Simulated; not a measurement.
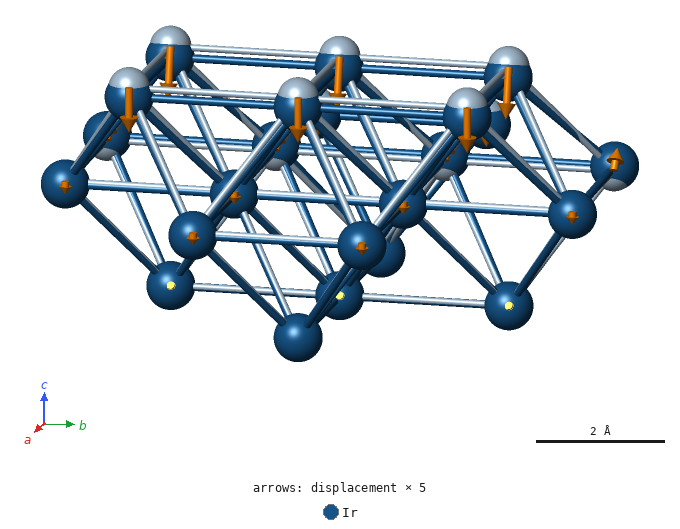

A constrained relaxation of a slab of composition Ir (cut from the Fm-3m phase). The starting structure is drawn faded, the final one solid; orange arrows show the displacements, 5 times their true length.

A ball-and-stick model of the atoms within 5.0 Å of the atom that moves most (axes of the 1 × 3 repeat of the cell, outlined in the plane, without the vacuum (origin shifted)), seen slightly off an axis.

Case: stripe over 3 of 6 cells, two steps. 12 atoms are held fixed.

Computed with DFT PBE, scalar-relativistic, plane waves, PAW.

The input:
```yaml
crystal:
  lattice:
    - [16.4218237481, 0.0, 0.0]
    - [0.0, 2.7369706247, 0.0]
    - [0.0, 0.0, 19.7413219545]
  atoms:
    - { symbol: Ir, position: [0.0, 0.0, 0.0759827535] }
    - { symbol: Ir, position: [0.0833333333, 0.5, 0.1740172465] }
    - { symbol: Ir, position: [0.1666666667, 1.0, 0.0759827535] }
    - { symbol: Ir, position: [0.25, 0.5, 0.1740172465] }
    - { symbol: Ir, position: [0.3333333333, 1.0, 0.0759827535] }
    - { symbol: Ir, position: [0.4166666667, 0.5, 0.1740172465] }
    - { symbol: Ir, position: [0.5, 0.0, 0.0759827535] }
    - { symbol: Ir, position: [0.5833333333, 0.5, 0.1740172465] }
    - { symbol: Ir, position: [0.6666666667, 1.0, 0.0759827535] }
    - { symbol: Ir, position: [0.75, 0.5, 0.1740172465] }
    - { symbol: Ir, position: [0.8333333333, 1.0, 0.0759827535] }
    - { symbol: Ir, position: [0.9166666667, 0.5, 0.1740172465] }
    - { symbol: Ir, position: [0.0, 0.0, 0.2720517395] }
    - { symbol: Ir, position: [0.0833333333, 0.5, 0.3700862325] }
    - { symbol: Ir, position: [0.1666666667, 1.0, 0.2720517395] }
    - { symbol: Ir, position: [0.25, 0.5, 0.3700862325] }
    - { symbol: Ir, position: [0.3333333333, 1.0, 0.2720517395] }
    - { symbol: Ir, position: [0.4166666667, 0.5, 0.3700862325] }
    - { symbol: Ir, position: [0.5, 0.0, 0.2720517395] }
    - { symbol: Ir, position: [0.5833333333, 0.5, 0.3700862325] }
    - { symbol: Ir, position: [0.6666666667, 1.0, 0.2720517395] }
    - { symbol: Ir, position: [0.75, 0.5, 0.3700862325] }
    - { symbol: Ir, position: [0.8333333333, 1.0, 0.2720517395] }
    - { symbol: Ir, position: [0.9166666667, 0.5, 0.3700862325] }
    - { symbol: Ir, position: [0.0, 0.0, 0.4681207254] }
    - { symbol: Ir, position: [0.1666666667, 1.0, 0.4681207254] }
    - { symbol: Ir, position: [0.3333333333, 1.0, 0.4681207254] }
basis:
  ecutwfc: 420
kpoints:
  mp_grid: { grid: [2, 12, 1] }
hamiltonian:
  xc: pbe
scf:
  occupations: { method: gaussian, width: 0.1 }
output:
  forces: true
  eigenvalues: true
  populations: true
  write_density: true
  write_potential: true
  elf: true
  volumetric_format: npy
relax:
  adjacent_minimum: "off"
  f_tol: 0.02
  max_steps: 45
  constraints: [{ sites: [0, 1, 2, 3, 4, 5, 6, 7, 8, 9, 10, 11] }]
efield:
  axis: 3
  dipole_correction: true
  ramp_width: 0.04
```

Launched with:
```bash
dft run input.yaml --threads 4 --pin off --max-ram 11264MiB --backend cpu --events-out ev --progress --plain --runs-dir out
```

Describe the change and its energy.

After 5 geometry steps the energy has fallen by 0.487 eV per cell of the calculation. The largest force component left free by the constraints goes from 1.5 to 0.0074 eV/Å. The largest moves, 0.17 Å, are those of Ir25 and Ir27. Ir25 goes at 13° to the normal (−c side). The cell stays as it was. Among the contacts that change: Ir14–Ir25 2.737 → 2.634 Å, Ir14–Ir26 2.737 → 2.663 Å, Ir22–Ir23 2.737 → 2.669 Å, Ir13–Ir24 2.737 → 2.803 Å. The run took 15 min on 4 threads of Arm Neoverse V2, on a shared host, peak memory 5.5 GiB.
